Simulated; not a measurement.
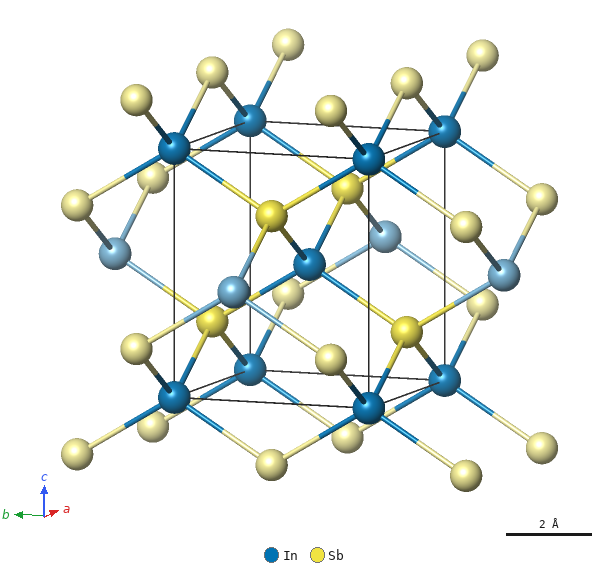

An orthographic ball-and-stick view of the structure, from a general direction. Thin lines show the conventional unit cell, with boundary atoms drawn in all their periodic places. Neighbours across the faces are drawn wherever a bond reaches them, in fainter colours. Cell: a = 4.947 Å, b = 4.947 Å, c = 5.960 Å, α = 90.00°, β = 90.00°, γ = 90.00°.

- The stoichiometry is InSb.
- The lattice is body-centred tetragonal and the space group I-4m2 (No. 119).
- It has 4 atoms to the cell (2 In, 2 Sb).
- Each In atom has four Sb in a distorted tetrahedral arrangement at about 2.9 Å around it. Sb is coordinated by four In in a distorted tetrahedral arrangement at about 2.9 Å.
- The bonds build a three-dimensional framework.

The cell started as a structure as deposited in the Crystallography Open Database. The cell was then strained or its atoms displaced on purpose. It went into a calculation with the program.

Timing: the r2SCAN single point behind this (2 atoms in its input) needed 34 s of wall time on one thread of Arm Neoverse V1, with a peak memory of 0.66 GiB. The host was shared with other jobs. The program was a development build.
